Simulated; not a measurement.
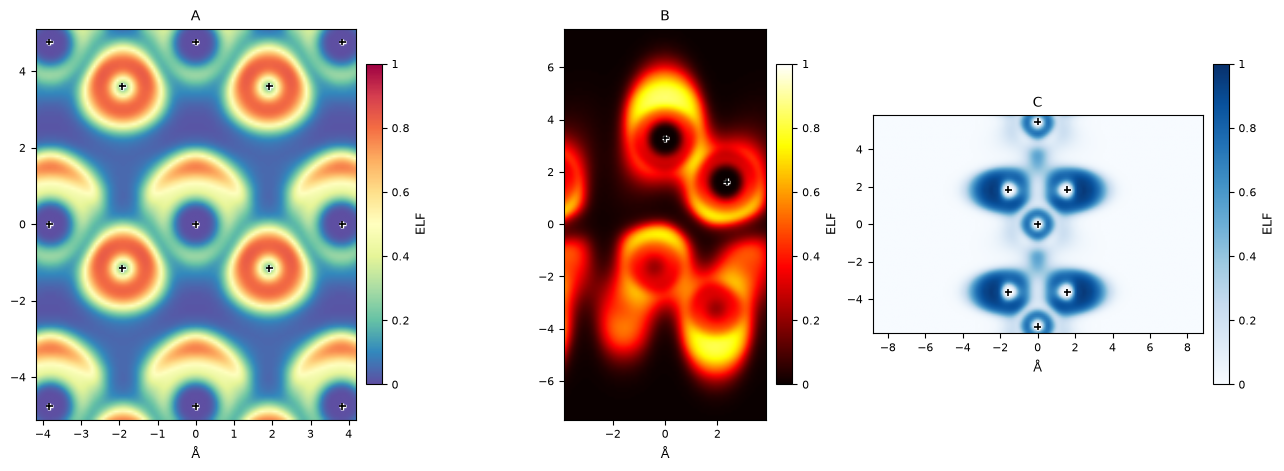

The ELF of 3 systems, each on a plane through atoms (crosses mark nuclei in the plane).

Level of theory: DFT PBE+D3(BJ), scalar-relativistic, plane waves, PAW.

System 1: Sb (slab), the (110) plane of the calculation cell, a cut from vacuum to vacuum. 

System 2: SnO, the (010) plane of the calculation cell. Space group P4/nmm; a cell that goes back to a database of computed crystals (as listed there, or changed since), not necessarily the ambient phase.

```yaml
crystal:
  lattice:
    - [2.71312, -2.71310, 0.00000]
    - [2.71312, 2.71310, 0.00000]
    - [0.00000, 0.00000, 9.52714]
  atoms:
    - { symbol: Sn, position: [0.75001, 0.24999, 0.87162] }
    - { symbol: Sn, position: [0.24999, 0.75001, 0.12838] }
    - { symbol: Sn, position: [0.74999, 0.25001, 0.37162] }
    - { symbol: Sn, position: [0.25001, 0.74999, 0.62838] }
    - { symbol: O, position: [0.25000, 0.25000, 0.25000] }
    - { symbol: O, position: [0.75000, 0.75000, 0.75000] }
    - { symbol: O, position: [0.25000, 0.25000, 0.75000] }
    - { symbol: O, position: [0.75000, 0.75000, 0.25000] }
```

System 3: WS₂, the (110) plane of the conventional cell. Space group P-6m2; a cell that goes back to a database of computed crystals (as listed there, or changed since), not necessarily the ambient phase.

Question: Match each panel to its system.

Answer: Panel A is system 2, SnO: the plane holds Sn and O. Sn–O (2.24 Å): the ELF peaks at about 0.85 in the valence shell of O, 0.6 Å from its nucleus, and is about 0.20 at the midpoint (no localised pair shows between them). Panel B is system 1, Sb: the plane holds Sb. Sb–Sb (2.87 Å): the ELF peaks at about 0.70 between the atoms. Panel C is system 3, WS₂: the plane holds W and S. W–S (2.41 Å): the ELF peaks at about 0.85 in the valence shell of S, 0.8 Å from its nucleus, and is about 0.50 at the midpoint.

Wall times: PBE+D3(BJ) relaxation (2 runs, 3 to 4 atoms), 9.5 to 51 s each on one thread; PBE+D3(BJ) cell relaxation (8 atoms), 96 s on 2 threads. They ran on Intel Xeon 6975P-C (Granite Rapids). Launch command of the longest: `dft run input.yaml --threads 2 --pin off --max-ram 6144MiB --backend cpu --events-out ev --progress --plain --runs-dir out`. Each time covers all that its run computed. The hosts were shared, and the program was a development build.
